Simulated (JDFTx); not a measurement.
System: zincblende AlN, space group F-43m (No. 216), 2 atoms in the primitive cell. The cell is scaled uniformly. Computed with JDFTx: r2SCAN, SG15-PBE-1.2 with smoothed tails, no spin polarisation, no spin-orbit coupling, 10×10×10 k mesh, 1361 eV cutoff, Fermi-Dirac smearing of 0.05 eV.

At 10.42 Å³/atom the lowest conduction levels at the points plotted lie 3.91 eV (X), 4.70 eV (Γ) and 8.13 eV (L) above the valence top at Γ.

**How does each level move from 9.79 Å³/atom to 11.04 Å³/atom?**

X falls by 0.09 eV, Γ falls by 1.11 eV and L falls by 1.15 eV. Straight lines against ln V have slopes of −0.8 eV at X, −9.2 eV at Γ and −9.6 eV at L. The lowest is the one at X, over the whole range, so among these points the gap stays indirect.

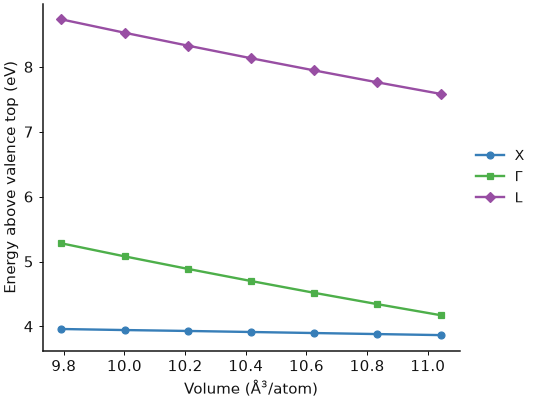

Lowest conduction level at each named k point, counted from the valence-band top at Γ.

| volume | X (eV) | Γ (eV) | L (eV) |
| --- | --- | --- | --- |
| 9.79 Å³/atom | 3.96 | 5.28 | 8.73 |
| 10.00 Å³/atom | 3.94 | 5.08 | 8.53 |
| 10.21 Å³/atom | 3.93 | 4.89 | 8.33 |
| 10.42 Å³/atom | 3.91 | 4.70 | 8.13 |
| 10.63 Å³/atom | 3.90 | 4.52 | 7.95 |
| 10.83 Å³/atom | 3.88 | 4.34 | 7.76 |
| 11.04 Å³/atom | 3.87 | 4.17 | 7.58 |

The potentials were made for another functional. LDA, GGA and most meta-GGA functionals understate gaps. The usual form of AlN is wurtzite.

Run times: 7 timed runs behind this (r2SCAN equation of state; inputs of 2 atoms) took 2.9 to 6.2 min of wall time each (median 3.2 min), on one thread of Intel Xeon Platinum 8488C (Sapphire Rapids). Launch command: `jdftx -c 1 -i AlN.in -o AlN.out`. The hosts were shared with other jobs, which can slow a run.
